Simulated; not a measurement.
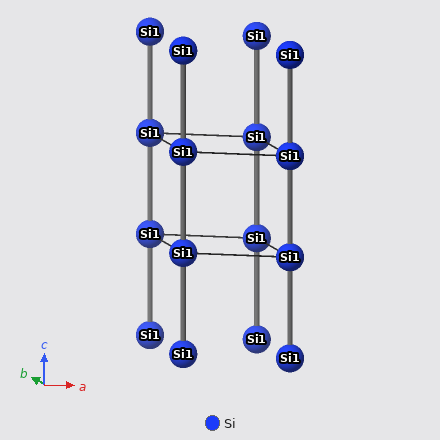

The system is Si (P6/mmm, No. 191; 1 atom in the cell); the picture shows the reference structure. The cell is strained homogeneously, by one strain along x and y and another along z, with fractional coordinates fixed (x along [1 0 0], z along [0 0 1] of the conventional cell). First axis: strain along x and y. Second axis: strain along z. The scan uses a 5 × 5 grid. Points are written as (first, second). Energies: meV/atom, counted from the lowest grid point. The reference cell is the one listed in the database, not relaxed at this level. Theory: DFT LDA, scalar-relativistic, plane waves, PAW. Settings: cutoff 420 eV, k-mesh 21×21×20 in the order of the run's cell vectors, gaussian smearing 0.15 eV, no spin polarisation.

Its coordinates:

```xyz
1
Lattice="2.6205 0.0000 0.0000 -1.3103 2.2695 0.0000 0.0000 0.0000 2.4664" Properties=species:S:1:pos:R:3 pbc="T T T"
Si    0.0000    0.0000    0.0000
```

Range: strain along x and y from −5.0 to 5.0 %; strain along z from −5.0 to 5.0 %.

### Predict the map.

The lowest grid point is at (0.0 %, 0.0 %). It is the only kind of minimum in the scanned range. The highest grid point, (−5.0 %, −5.0 %), lies 128 meV/atom above the lowest. Round the minimum the valley is somewhat tilted: raising strain along x and y shifts the best value of strain along z downwards (coupling k₁₂/√(k₁₁k₂₂) about 0.2).

| strain along z ↓, strain along x and y → | −5.0 | −2.5 | 0.0 | 2.5 | 5.0 |
| --- | --- | --- | --- | --- | --- |
| 5.0 | 91 | 45 | 38 | 61 | 109 |
| 2.5 | 77 | 25 | 13 | 33 | 78 |
| 0.0 | 75 | 17 | 0 | 16 | 59 |
| −2.5 | 90 | 26 | 4 | 16 | 55 |
| −5.0 | 128 | 57 | 30 | 38 | 73 |

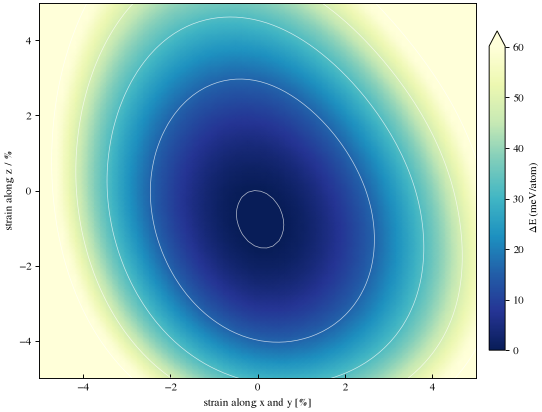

In the figure: a smooth colour map with a few white contour lines, one colour for all values above the top of the scale. Between grid points the surface is interpolated.
